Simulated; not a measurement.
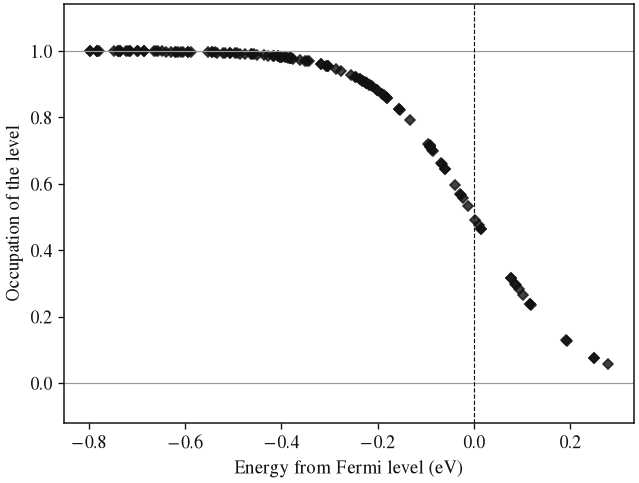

Occupations of the one-electron levels of the k mesh against their energy, from a run on ZnCl2, space group I-42d, 6 atoms in the cell, cell charge +1 e, with the program.

**Which smearing scheme was used (Fermi-Dirac, Gaussian, Methfessel-Paxton or cold), and about what width?**

Fermi-Dirac smearing with a width of 0.1 eV. The occupations stay between 0 and 1 and have long exponential tails; the slope at the Fermi level is 1/(4 × width).

Time and hardware: the run behind this (6 atoms in its input) took 7 min of wall time on one thread of Intel Xeon 6975P-C (Granite Rapids). The host was shared with other jobs. The program was a development build.
